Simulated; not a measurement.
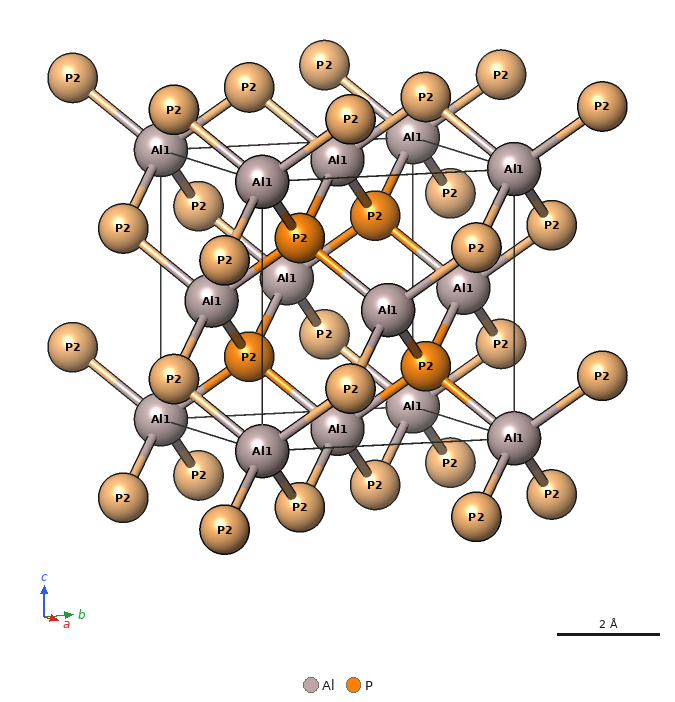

*The input geometry (ball-and-stick view of the cell 4 times as large as that of the calculation, set on its symmetry axes, seen slightly off an axis; neighbours outside the cell are drawn fainter; atoms are numbered from 1 in the order of the input).*

Near neighbours in the crystal (not all of them lie inside the picture): Al has 4 P at 2.31 Å; P has 4 Al at 2.31 Å.

AlP: single-point calculation

The run: single-point calculation of AlP (F-43m, 2 atoms in the cell). Method and program: DFT, PBEsol, paw_fr, spin-orbit coupling.

The structure derives from a Materials Project entry. Figures and captions count atoms from 1; the log counts them from 0 in places.

The program's output
```
Engine: dft, x86_64-unknown-linux-gnu
Pseudopotentials: kind: paw_fr
Pseudopotential: Al, paw_fr, valence charge 3, recommended cutoff 420 eV (normal), Al.paw#standard-fr
Pseudopotential: P, paw_fr, valence charge 5, recommended cutoff 420 eV (normal), P.paw#standard-fr
Functional definition: PBEsol
  exchange = pbesol_x
  correlation = pbesol_c
non-collinear run that drives no moment, with spin-orbit: no starting moment large enough to seed its density (crystal.atoms[].spin), no starting occupations that ask for one, no magnetisation constraint and no magnetic field, so the semilocal B_xc is pinned to zero
Crystal: 2 atoms, lattice volume = 37.825 Å³
Basis set: ecut = 420 eV, 725 PW (Γ)
Bands: 16, of which v1, the nominal top of the filled ones, is band 8 counted from 1 (7 counted from 0)
Symmetry: 24 space group operations + 24 with time reversal
Magnetic group: BNS 216.75 (UNI 1577), of the structure as read, at distance tolerance 3.4e-5 Å
k-points: 29 of 512 (time reversal used)
Projection manifold: j_resolved (fully-relativistic pseudo-atomic orbitals)
Non-local potential: Al, projectors of the file, l = 0: 2, l = 1: 4, l = 2: 2
Non-local potential: P, projectors of the file, l = 0: 2, l = 1: 4, l = 2: 4
PAW form: soft (Blöchl's): semilocal exchange-correlation on the pseudo side does not see the compensation charge
PAW frozen core: Al, regenerated for the run's functional, and the local potential with it (the file was generated under x = pbe(κ = 0.804, μ = 0.2195149727645171), c = pbe(β = 0.06672455060314922))
PAW frozen core: P, regenerated for the run's functional, and the local potential with it (the file was generated under x = pbe(κ = 0.804, μ = 0.2195149727645171), c = pbe(β = 0.06672455060314922))
PAW one-centre angular grid: Al, 110 points (default); XC on 64 Gauss nodes
PAW one-centre angular grid: P, 110 points (default); XC on 64 Gauss nodes
Initial density: superposition of atomic densities (chi_scale 0.1, normalization cell, long waves kept (reshape's long-wave potential 0.00 eV rms))
Initial wavefunctions: pseudopotential atomic-orbital guess
Functional: x = pbesol(κ = 0.804, μ = 0.12345679012345678), c = pbesol(β = 0.046)
SCF iter   1: F=—  HF=-1266.009539 eV  |F-HF|=—  |Δ(HF+E_count)|=         —  Δρ=4.78e-2  dr2=1.05e0  dr2_m=0.00e0 (ungated)  ethr=3.10e-3  |M|=0.00e0 ∫|m|=0.00e0 μB  |m|>n=0.0e0 m-floor=0.0e0 τ_xc=0.0e0  β_m=0.30  ⟨swp⟩=7.9  Hψ=3813  notcnv=0
preconditioner: auto → none  [insulator: Δε(μ)=1.926 eV  Ē_g=10.539 eV  σ=0.020 eV  W_gap=1.00  n_scr=8 (ndim 8)  ℏωp=17.1 eV  f_vac=0.000  D(μ)=0.00/eV (n_scr^D=0)  ε∞_Penn≈3.6]
SCF iter   2: F=—  HF=-1265.756741 eV  |F-HF|=—  |Δ(HF+E_count)|=   2.53e-1  Δρ=2.88e-2  dr2=2.98e-1  dr2_m=0.00e0 (ungated)  ethr=3.10e-3  |M|=0.00e0 ∫|m|=0.00e0 μB  |m|>n=0.0e0 m-floor=0.0e0 τ_xc=0.0e0  β_m=0.46  ⟨swp⟩=2.9  Hψ=1047  notcnv=0  defer=88
SCF iter   3: F=—  HF=-1265.669271 eV  |F-HF|=—  |Δ(HF+E_count)|=   8.75e-2  Δρ=7.35e-3  dr2=1.31e-2  dr2_m=0.00e0 (ungated)  ethr=3.10e-3  |M|=0.00e0 ∫|m|=0.00e0 μB  |m|>n=0.0e0 m-floor=0.0e0 τ_xc=0.0e0  β_m=0.58  ⟨swp⟩=3.0  Hψ=748  notcnv=0  defer=88
SCF iter   4: F=—  HF=-1265.666066 eV  |F-HF|=—  |Δ(HF+E_count)|=   3.21e-3  Δρ=5.93e-4  dr2=1.03e-4  dr2_m=0.00e0 (ungated)  ethr=1.64e-4  |M|=0.00e0 ∫|m|=0.00e0 μB  |m|>n=0.0e0 m-floor=0.0e0 τ_xc=0.0e0  β_m=0.69  ⟨swp⟩=2.3  Hψ=580  notcnv=0  defer=88
SCF iter   5: F=—  HF=-1265.666047 eV  |F-HF|=—  |Δ(HF+E_count)|=   1.90e-5  Δρ=1.05e-4  dr2=2.31e-6  dr2_m=0.00e0 (ungated)  ethr=1.28e-6  |M|=0.00e0 ∫|m|=0.00e0 μB  |m|>n=0.0e0 m-floor=0.0e0 τ_xc=0.0e0  β_m=0.84  ⟨swp⟩=2.9  Hψ=618  notcnv=0  defer=88
SCF iter   6: F=—  HF=-1265.666047 eV  |F-HF|=—  |Δ(HF+E_count)|=   2.88e-7  Δρ=1.02e-5  dr2=1.78e-8  dr2_m=0.00e0 (ungated)  ethr=1.25e-9  |M|=0.00e0 ∫|m|=0.00e0 μB  |m|>n=0.0e0 m-floor=0.0e0 τ_xc=0.0e0  β_m=0.92  ⟨swp⟩=12.2  Hψ=3011  notcnv=0
SCF iter   7: F=-1265.666047 eV  HF=-1265.666047 eV  |F-HF|=1.57e-11  |Δ(HF+E_count)|=   1.25e-8  Δρ=3.91e-7  dr2=5.41e-11  dr2_m=0.00e0 (ungated)  ethr=2.22e-10  |M|=0.00e0 ∫|m|=0.00e0 μB  |m|>n=0.0e0 m-floor=0.0e0 τ_xc=0.0e0  ⟨swp⟩=1.7  Hψ=1250  notcnv=0
SCF 1 converged in 7 iterations: F = -1265.666047 eV  dr2 = 5.41e-11
  greatest PAW one-centre occupation: 0.780 electrons in one spin orbital (limit 2), on the P atom at site 1 (counted from 0), in its partial waves of l = 0
```

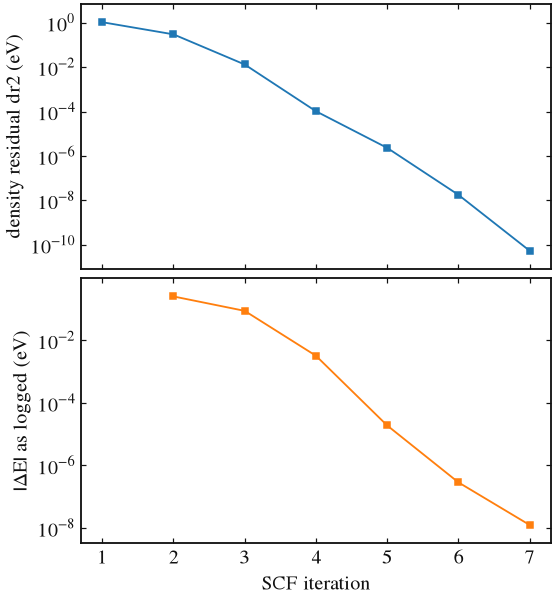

*Convergence of the self-consistent field: density residual dr2 and size of the energy change against the SCF iteration.*

The residual falls at every step.

```
SCF converged after 7 iterations
Magnetization: |M| = 0.0000 μB,  M = (+0.0000, +0.0000, +0.0000) μB
Absolute magnetization: 0.0000 μB (∫|m|)
  site 0: m = (+0.0000, +0.0000, +0.0000) μB, |m| = 0.0000 μB  (R = 0.95 Å)
  site 1: m = (+0.0000, +0.0000, +0.0000) μB, |m| = 0.0000 μB  (R = 0.95 Å)
Free energy (F): -1265.666047 eV
Harris-Foulkes:  -1265.666047 eV  (|F-HF|=1.57e-11)
Internal energy: -1265.666047 eV  (E = F + TS)
E sigma→0 (E₀):  -1265.666047 eV
Fermi energy:    6.375474 eV
--- Per-component energies (eV) ---
  E_band       = 8.610273
  E_kinetic    = 96.148176
  E_local      = -76.711619  (includes V_loc(G=0)·N_el)
  E_nonlocal   = 45.688418
  E_hartree    = 23.268212
  E_xc         = -101.590455
  E_vxc        = -91.343393  (∫ρ·V_xc dr)
  E_paw        = -1009.399915  (= ΣΔE_a)
  E_vpaw       = -11.707696  (= ΣTr[D̂ρ^β])
  E_aug_tail   = 0.000001  (compensation charges beyond the density's cutoff)
  E_ewald      = -243.134187
  E_core_change = 0.065321  (= ΣΔE_core)
  E_smearing   = -0.000000  (= −TS)
  E_closure    = 0.000000  (closes the sum)
  Σ components = -1265.666047   (vs F -1265.666047, Δ=0.00e0)
--- Forces (eV/Å), atoms counted from 1 ---
  atom   1  Al    -0.00000000    -0.00000000    -0.00000000
  atom   2  P      0.00000000    -0.00000000     0.00000000
  max |Σ_I F_I| component: 9.25e-17 eV/Å
--- Stress (GPa, compression-positive) ---
        8.056021       0.000000      -0.000000
       -0.000000       8.056021       0.000000
        0.000000       0.000000       8.056021
  P = ⅓ Tr σ = 8.0560 GPa (80.560 kbar)
--- Band table (eV; the first three rows and the last of 29) ---
  k-point 0: bands = ["-6.2382", "-6.2382", "5.6794", "5.6794", "5.7418", "5.7418", "5.7418", "5.7418", "9.5416", "9.5416", "10.3038", "10.3038", "10.3322", "10.3322", "10.3322", "10.3322"]
  k-point 1: bands = ["-6.0501", "-6.0501", "4.4517", "4.4517", "5.5411", "5.5411", "5.5817", "5.5817", "9.7364", "9.7364", "10.6170", "10.6170", "10.6366", "10.6367", "11.0882", "11.0882"]
  k-point 2: bands = ["-5.5166", "-5.5166", "2.3771", "2.3771", "5.2279", "5.2279", "5.2681", "5.2681", "9.2497", "9.2497", "10.9000", "10.9000", "10.9170", "10.9172", "13.0377", "13.0377"]
  k-point 28: bands = ["-3.5457", "-3.5429", "0.5843", "0.5998", "2.2047", "2.2271", "2.6072", "2.6152", "9.9436", "9.9437", "11.7911", "11.7936", "11.9597", "11.9794", "12.2464", "12.2573"]
```

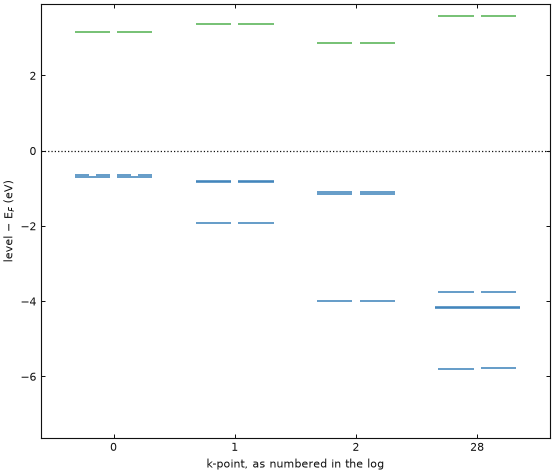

*Kohn–Sham levels near the Fermi level (dotted) at the few k-points that the log prints; levels within 0.02 eV of each other stand side by side.*

Among these points the highest filled and lowest empty levels are 3.51 eV apart; the gap on the full mesh, 1.27 eV, has an edge at a point that isn't printed.

This output came from the following input.

Input file
```yaml
crystal:
  lattice:
    - [0.0, 2.664291116, 2.664291116]
    - [2.664291116, 0.0, 2.664291116]
    - [2.664291116, 2.664291116, 0.0]
  atoms:
    - { symbol: Al, position: [0.0, 0.0, 0.0] }
    - { symbol: P, position: [0.75, 0.75, 0.75] }
basis:
  ecutwfc: 420
  xc_grid: 1
kpoints:
  mp_grid: { grid: [8, 8, 8] }
hamiltonian:
  xc: pbesol
  pseudopotentials: { kind: paw_fr }
scf:
  occupations: { method: gaussian, width: 0.02 }
output:
  forces: true
  eigenvalues: true
  stress: true
magnetization:
  noncollinear: true
  spin_orbit: true
```

Command:
```bash
dft run input.yaml --threads 1 --pin off --max-ram 2560MiB --backend cpu --events-out ev --progress --plain --runs-dir out
```

Summary

- outcome: converged
- space group (tolerance 0.01 Å): F-43m (216)
- electrons treated: 8
- free energy: −1265.6660 eV
- Fermi energy: 6.375 eV
- gap on the k-point mesh: 1.27 eV
- net moment of the cell: 0.00 μB
- integrated absolute moment: 0.00 μB
- pressure: 8.06 GPa
- largest force (length of the vector): under 0.001 eV/Å
- hardware: 1 thread of Intel Xeon (Granite Rapids), 32 GiB of memory available, shared host
- wall time: 2.3 s
- peak memory: 0.4 GiB

Remarks

Settings noted for this run: hamiltonian.pseudopotentials set to {"kind": "paw_fr"}; magnetization set to {"noncollinear": true, "spin_orbit": true}; basis.xc_grid set to 1. The cell is under a pressure of 8.1 GPa at this level, so it is not at its volume of zero pressure.
